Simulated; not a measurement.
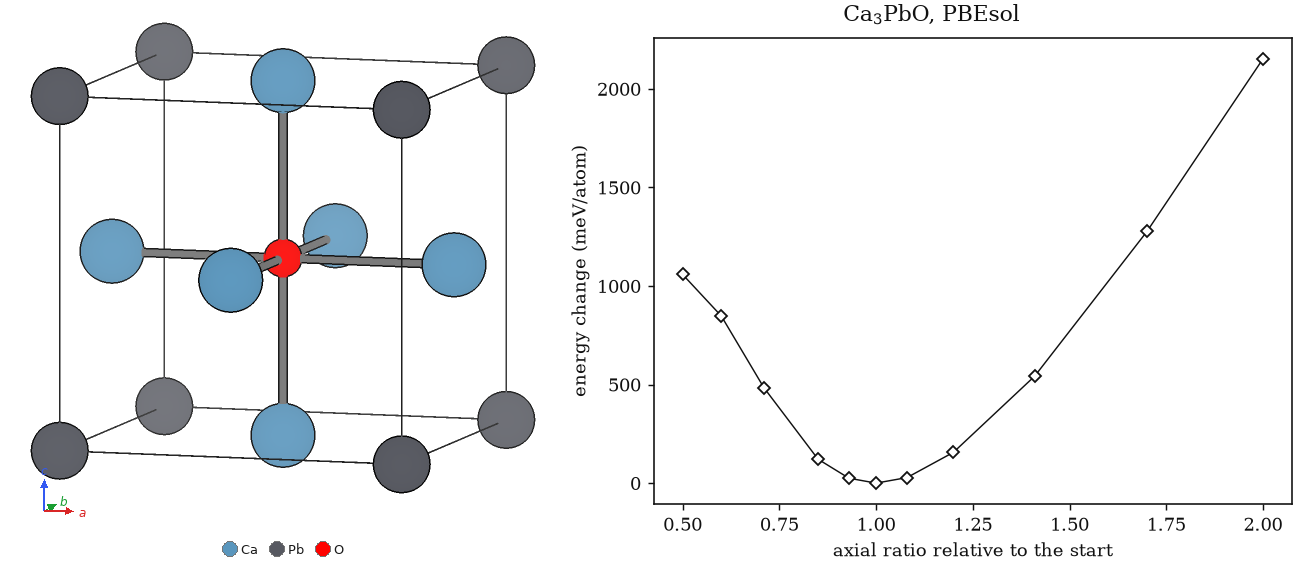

Computed with an electronic-structure code: deformation of a crystal at fixed volume, lengths along the axis scaled against those across it, fractional coordinates fixed, by plane-wave density functional theory with PAW datasets, free energies less that of the undisturbed cell; scalar-relativistic. Level: PBEsol, no spin polarisation.

wave cutoff 420 eV; k mesh 12×12×12; occupations Gaussian; smearing width 0.15 eV; k shift (0, 0, 0) (mesh steps); start as given; path trigonal; axis direction (0.5774, 0.5774, 0.5774) (Cartesian unit vector).

The given structure:
```yaml
crystal:
  lattice:
    - [4.84700, 0.00000, 0.00000]
    - [0.00000, 4.84700, 0.00000]
    - [0.00000, 0.00000, 4.84700]
  atoms:
    - { symbol: Ca, position: [0.00000, 0.50000, 0.50000] }
    - { symbol: Ca, position: [0.50000, 0.00000, 0.50000] }
    - { symbol: Ca, position: [0.50000, 0.50000, 0.00000] }
    - { symbol: Pb, position: [0.00000, 0.00000, 0.00000] }
    - { symbol: O, position: [0.50000, 0.50000, 0.50000] }
```

Figure. Energy change against relative axial ratio for Ca₃PbO, space group Pm-3m (No. 221). The cell is drawn beside the plot.

The energy change is 1059 meV/atom at relative axial ratio 0.50 and 2153 meV/atom at 2.00; the lowest computed point is at relative axial ratio 1.00 (0 meV/atom), and no other minimum shows.

Note: reference crystal is not relaxed.

Timing: 11 of the runs behind this (PBEsol single point; inputs of 5 atoms) took 14 to 37 s of wall time each (median 31 s), on one thread of Arm Neoverse V2. Launch command: `dft run input.yaml --threads 1 --pin off --max-ram 2560MiB --backend cpu --events-out ev --progress --plain --runs-dir out`. The hosts were shared, and the program was a development build.
